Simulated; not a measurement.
# Geometry relaxation of C48NO (part 7 of 7)

Continued. System: C48NO (slab, 50 atoms in the cell). Method: DFT PBE+D3(BJ), scalar-relativistic, plane waves, PAW, spin-polarised; cutoff 420 eV, 3×2×1 k-mesh, Gaussian smearing of 0.05 eV, collinear spins. The structure derives from an entry of the Crystallography Open Database. The input holds or restrains some coordinates. It belongs to a series of runs on one base structure; here: 1 NO a cell, flat, over a bridge C-C site.

## Trajectory as extended XYZ, continued
```
50
Lattice="5.0302 0.0000 0.0000 0.0000 7.1138 0.0000 0.0000 0.0000 24.2877" Properties=species:S:1:pos:R:3:forces:R:3 step=24 energy=-12970.37244
C     1.2575    3.5569    8.0000    0.0017   4.0180   0.9599
C     1.2575    0.0000    8.0000    0.0106   4.0388   0.9472
C     3.7727    3.5569    8.0000    0.0013   4.0147   0.9676
C     3.7727    0.0000    8.0000    0.0157   4.0280   0.9235
C     2.5151    4.4461    8.0000    0.0055  -4.0351   0.9429
C     2.5151    0.8892    8.0000   -0.0034  -4.0317   0.9253
C     0.0000    4.4461    8.0000   -0.0067  -4.0316   0.9530
C     0.0000    0.8892    8.0000   -0.0229  -4.0378   0.9263
C     2.5151    5.3353    9.2576    0.0075   0.9716  -0.9239
C     2.5151    1.7784    9.2576   -0.0061   0.8933  -1.0315
C     0.0000    5.3353    9.2576   -0.0053   0.9761  -0.9254
C     0.0000    1.7784    9.2576    0.0077   0.8904  -1.0128
C     3.7727    6.2246    9.2576   -0.0023  -0.8526  -1.0976
C     3.7727    2.6677    9.2576   -0.0026  -0.9644  -1.0314
C     1.2575    6.2246    9.2576    0.0016  -0.9370  -1.0266
C     1.2575    2.6677    9.2576   -0.0005  -0.9923  -0.9460
C     3.7727    0.0000   10.5151    0.0069   0.1988  -0.2354
C     3.7727    3.5569   10.5151    0.0072   0.5246   0.0516
C     1.2575    0.0000   10.5151   -0.0034   0.3042   0.2069
C     1.2575    3.5569   10.5151   -0.0034   0.5490   0.2283
C     0.0000    0.8892   10.5151    0.0608  -0.2759  -0.0569
C     0.0000    4.4461   10.5151    0.0816  -0.4938   0.1766
C     2.5151    0.8892   10.5151   -0.0584  -0.2932  -0.0544
C     2.5151    4.4461   10.5151   -0.0812  -0.4790   0.1263
C     0.0028    1.7928   11.7657    0.0089   0.0321   0.0012
C     0.0028    5.3260   11.7798    0.0223  -0.0094   0.0213
C     2.5132    1.7929   11.7644   -0.0127   0.0014   0.0173
C     2.5122    5.3259   11.7780   -0.0038  -0.0078   0.0242
C     1.2576    2.6760   11.7792   -0.0127   0.0099  -0.0201
C     1.2569    6.2137   11.7768   -0.0020  -0.0055   0.0023
C     3.7724    2.6729   11.7656    0.0029   0.0020   0.0143
C     3.7742    6.2114   11.7596   -0.0019  -0.0136   0.0175
C     1.2584    3.5405   13.1116    0.0318  -0.0125  -0.0061
C     1.2552    0.0488   13.0520    0.0242  -0.0165   0.0474
C     3.7747    3.5544   13.0745   -0.0285  -0.0495  -0.0237
C     3.7728    0.0218   12.9652   -0.0294   0.0105   0.0527
C     2.5194    4.4207   13.0971    0.0114   0.0425  -0.0165
C     2.5202    0.8801   13.0074    0.0361   0.0677  -0.0898
C    -0.0129    4.4261   13.1065    0.0039  -0.0309   0.0179
C     0.0014    0.8897   12.9969   -0.0522  -0.0102   0.0066
C     2.4886    5.4611   14.1825   -0.0559   0.0373  -0.0603
C     2.5736    1.7647   14.2501    0.1380   0.0368  -0.0316
C    -0.0102    5.4750   14.1985   -0.0428   0.0651  -0.0027
C    -0.0119    1.7635   14.3000    0.0063  -0.0408   0.1214
C     3.7330    6.3181   14.2622    0.0554  -0.2643   0.0009
C     3.7705    2.5671   14.1838    0.0630   0.0677   0.0419
C     1.2343    6.1425   14.1764    0.0667  -0.0438  -0.0364
C     1.2865    2.5152   14.2680   -0.0754  -0.0185   0.0585
N     3.6072    7.3387   15.3632   -0.1514  -0.0655   0.0418
O     4.8269    8.0119   15.4559   -0.0124   0.2319  -0.1960
50
Lattice="5.0302 0.0000 0.0000 0.0000 7.1138 0.0000 0.0000 0.0000 24.2877" Properties=species:S:1:pos:R:3:forces:R:3 step=27 energy=-12970.37995
C     1.2575    3.5569    8.0000    0.0025   4.0176   0.9593
C     1.2575    0.0000    8.0000    0.0111   4.0392   0.9473
C     3.7727    3.5569    8.0000    0.0005   4.0133   0.9662
C     3.7727    0.0000    8.0000    0.0145   4.0278   0.9222
C     2.5151    4.4461    8.0000    0.0060  -4.0347   0.9432
C     2.5151    0.8892    8.0000   -0.0025  -4.0322   0.9236
C     0.0000    4.4461    8.0000   -0.0073  -4.0319   0.9540
C     0.0000    0.8892    8.0000   -0.0229  -4.0379   0.9267
C     2.5151    5.3353    9.2576    0.0069   0.9719  -0.9236
C     2.5151    1.7784    9.2576   -0.0059   0.8865  -1.0356
C     0.0000    5.3353    9.2576   -0.0057   0.9801  -0.9173
C     0.0000    1.7784    9.2576    0.0071   0.8919  -1.0088
C     3.7727    6.2246    9.2576   -0.0029  -0.8512  -1.1002
C     3.7727    2.6677    9.2576   -0.0023  -0.9629  -1.0342
C     1.2575    6.2246    9.2576    0.0018  -0.9379  -1.0255
C     1.2575    2.6677    9.2576    0.0000  -0.9946  -0.9432
C     3.7727    0.0000   10.5151    0.0152   0.1840  -0.2307
C     3.7727    3.5569   10.5151    0.0137   0.5375   0.0397
C     1.2575    0.0000   10.5151   -0.0106   0.3063   0.2184
C     1.2575    3.5569   10.5151   -0.0173   0.5559   0.2329
C     0.0000    0.8892   10.5151    0.0568  -0.2757  -0.0402
C     0.0000    4.4461   10.5151    0.0947  -0.4904   0.1917
C     2.5151    0.8892   10.5151   -0.0617  -0.2876  -0.0878
C     2.5151    4.4461   10.5151   -0.0903  -0.4751   0.1176
C     0.0023    1.7935   11.7665   -0.0006   0.0017  -0.0015
C     0.0039    5.3252   11.7817    0.0008   0.0005  -0.0025
C     2.5127    1.7939   11.7627    0.0020   0.0013   0.0012
C     2.5116    5.3256   11.7782    0.0013  -0.0010  -0.0010
C     1.2567    2.6759   11.7791   -0.0043   0.0034   0.0036
C     1.2569    6.2143   11.7776   -0.0023  -0.0035  -0.0053
C     3.7723    2.6734   11.7646    0.0017   0.0029   0.0057
C     3.7745    6.2108   11.7598    0.0040  -0.0047   0.0088
C     1.2597    3.5356   13.1139    0.0008   0.0015  -0.0046
C     1.2555    0.0522   13.0536   -0.0002   0.0025   0.0052
C     3.7738    3.5533   13.0721   -0.0055  -0.0017  -0.0074
C     3.7714    0.0223   12.9647    0.0061  -0.0158  -0.0042
C     2.5180    4.4191   13.0947    0.0061  -0.0004   0.0137
C     2.5219    0.8848   13.0007    0.0035  -0.0001   0.0045
C    -0.0132    4.4242   13.1090    0.0033   0.0032   0.0084
C     0.0000    0.8911   12.9991   -0.0072  -0.0015   0.0008
C     2.4831    5.4603   14.1759    0.0107  -0.0147  -0.0081
C     2.5857    1.7572   14.2530    0.0050  -0.0037   0.0095
C    -0.0150    5.4791   14.2004   -0.0062  -0.0088  -0.0072
C    -0.0131    1.7667   14.3084    0.0057   0.0136  -0.0081
C     3.7256    6.3143   14.2588   -0.0090   0.0180   0.0084
C     3.7753    2.5752   14.1859   -0.0008   0.0126  -0.0024
C     1.2323    6.1428   14.1742   -0.0050   0.0078  -0.0019
C     1.2892    2.5102   14.2779    0.0015   0.0060   0.0072
N     3.5721    7.3627   15.3511   -0.0034  -0.0089  -0.0259
O     4.8047    8.0298   15.4559   -0.0093  -0.0102   0.0074
```

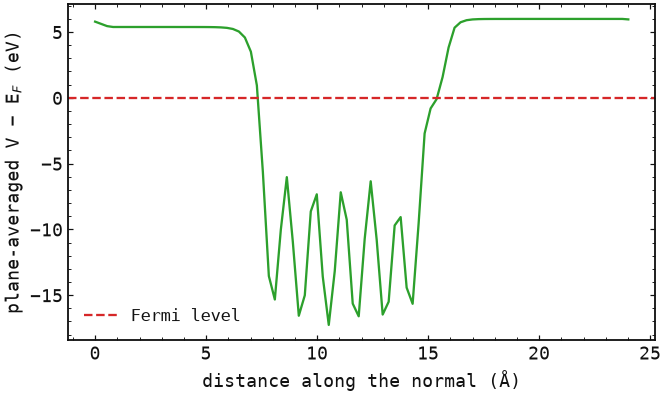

*Plane average of the electrostatic potential energy of an electron across the cell, from the Fermi level.*

The vacuum level lies 5.99 eV above the Fermi level on the upper side and 5.38 eV on the lower.

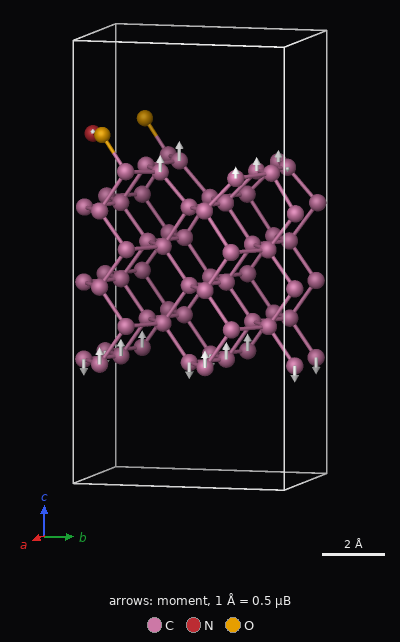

*Magnetic moments of the sites as white arrows (ball-and-stick view of the cell of the calculation, with the vacuum cut short, seen slightly off an axis); small moments hardly show. The run is collinear, so the axis drawn is arbitrary.*

Site moments: C48 (0.32 μB); C5, C6, C7, C46 (0.28 μB); C2 (−0.28 μB); C8 (0.28 μB); C1, C3, C4 (−0.28 μB); C41 (0.23 μB); C43 (0.19 μB), among others. They are counted near the atoms and needn't add up to the moment of the cell. Atoms are counted from 1 in the order of the input.

## Key numbers

| quantity | value |
| --- | --- |
| outcome | converged under the restraints of the input |
| electrons treated | 203 |
| free energy | −12970.3800 eV |
| vacuum level above the Fermi level, top face | 5.99 eV |
| vacuum level above the Fermi level, bottom face | 5.38 eV |
| Fermi energy | 0.664 eV |
| gap on the k-point mesh | 0.25 eV |
| net moment of the cell | 3.00 μB |
| integrated absolute moment | 9.03 μB |
| final volume | 869.11 Å³ |
| vacuum level above the Fermi level (upper face) | 5.99 eV |
| largest force (length of the vector) at the end, held atoms and coordinates included | 4.149 eV/Å |
| wall time | 7.6 min (CPU time 30 min) |
| peak memory | 3.9 GiB |

## Notes

The electronic state found may not be the lowest one.

Hardware used: 4 threads of AMD EPYC 9R45 (Zen 5). The host was shared, and the program was a development build.
